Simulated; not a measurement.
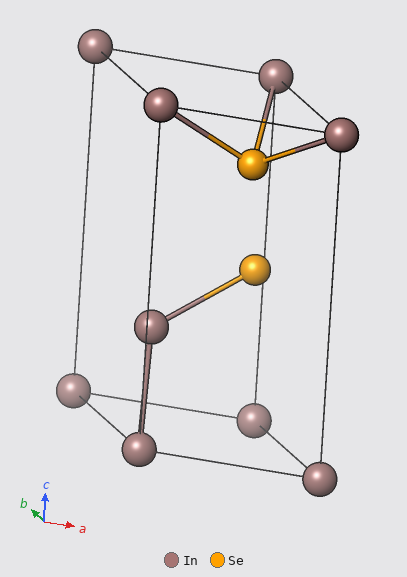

Drawn in the ball-and-stick manner and seen slightly off an axis. Lines trace the edges of the unit cell.

Cell constants: a = 4.039 Å, b = 4.092 Å, c = 8.583 Å, α = 99.09°, β = 92.26°, γ = 119.25°.

Connected in the drawing: In–In up to 3.01 Å, In–Se up to 3.30 Å (cut-off distances).

What is the formula unit?

InSe. The cell holds 2 In, 2 Se, counting shared atoms by their share.

Describe the environment of the Se atoms.

Three In in a trigonal pyramidal arrangement at about 2.6 to 2.9 Å.

Is the bonded network molecular, chain-like, layered or three-dimensional?

The contacts within bonding distance build InSe layers parallel to (001).

The cell started as an entry, possibly a prediction, of the Crystallography Open Database. The cell was then strained or its atoms displaced on purpose. A calculation with the program used it as input.

At this level of theory the cell isn't at rest (force components up to 0.6 eV/Å), so its distances can differ from those at equilibrium, the more so the softer the solid.

Run time: the PBEsol single point behind this (4 atoms in its input) needed 36 s on 2 threads of AMD EPYC 9R45 (Zen 5), with a peak memory of 2.5 GiB. The host was shared, so the time is rough. The program was a development build.
